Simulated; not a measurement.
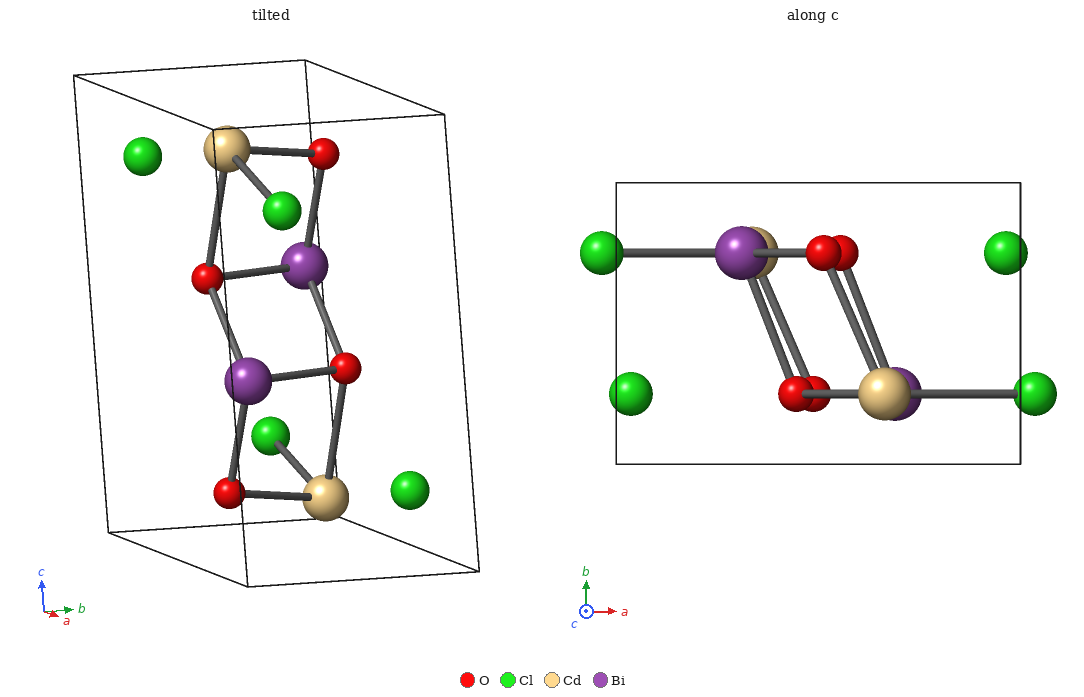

The image is a ball-and-stick drawing of a crystal, viewed slightly off an axis and along the c axis. Atoms at the boundary of the conventional unit cell (the box) are drawn once for each face, edge or corner they touch. Cell: a = 6.09 Å, b = 4.16 Å, c = 7.63 Å, α = 90.00°, β = 101.53°, γ = 90.00°.

The geometry is that of a measured structure from the Crystallography Open Database, scaled to 101.5 % of the listed volume, without relaxation. The program was used for an electronic-structure calculation on it.

### State composition, symmetry and coordination.

The solid is CdBiClO2. The symmetry is that of P2_1/m (No. 11), on a primitive monoclinic lattice. It has 10 atoms to the cell (2 Cd, 2 Bi, 2 Cl, 4 O). Each Cl atom is coordinated by one Cd at about 2.5 Å. About every Cd there are four O and one Cl (about 2.2 to 2.5 Å to O, 2.5 Å to Cl). The neighbours of Bi are four O at about 2.2 to 2.3 Å. O takes two kinds of site: 2e with three Cd and one Bi in a distorted tetrahedral arrangement (about 2.2 to 2.3 Å to Cd, 2.2 Å to Bi); 2e with three Bi and one Cd (about 2.2 to 2.3 Å to Bi, 2.5 Å to Cd). The bonds build CdBiClO2 layers parallel to (100).

Setup: DFT, PAW plane waves, r2SCAN; a kinetic-energy cutoff of 500 eV, k-points about 0.25 Å⁻¹ apart, Methfessel-Paxton smearing of 0.23 eV, no spin polarisation.

### What is the electronic character?

An insulator at this level, with a gap of 3.44 eV on the k-mesh.

### What charge does Bader's analysis assign to each element?

Cd +1.30 e; Bi +1.85 e; Cl -0.70 e; O -1.24 to -1.20 e.

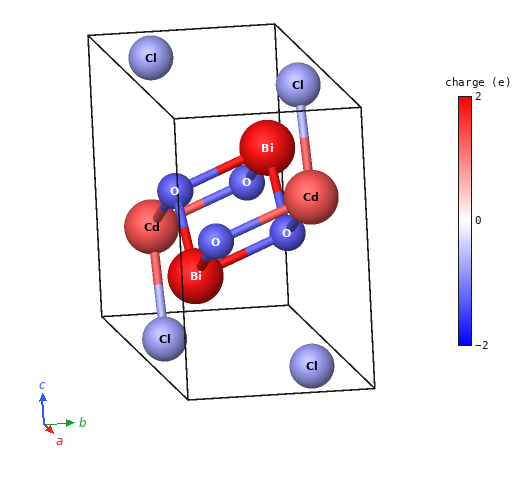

The atoms coloured by those charges. The run's cell of 10 atoms is drawn, so axes and origin can differ from the first picture.

### Can this geometry be taken as optimised?

No. The largest force is 1.23 eV/Å, on O. The pressure is -0.5 GPa. The stress isn't hydrostatic: its largest component is 2.1 GPa in size.

The run behind this (10 atoms in its input) took 2.7 min of wall time on one thread (processor not recorded). The program was a development build.
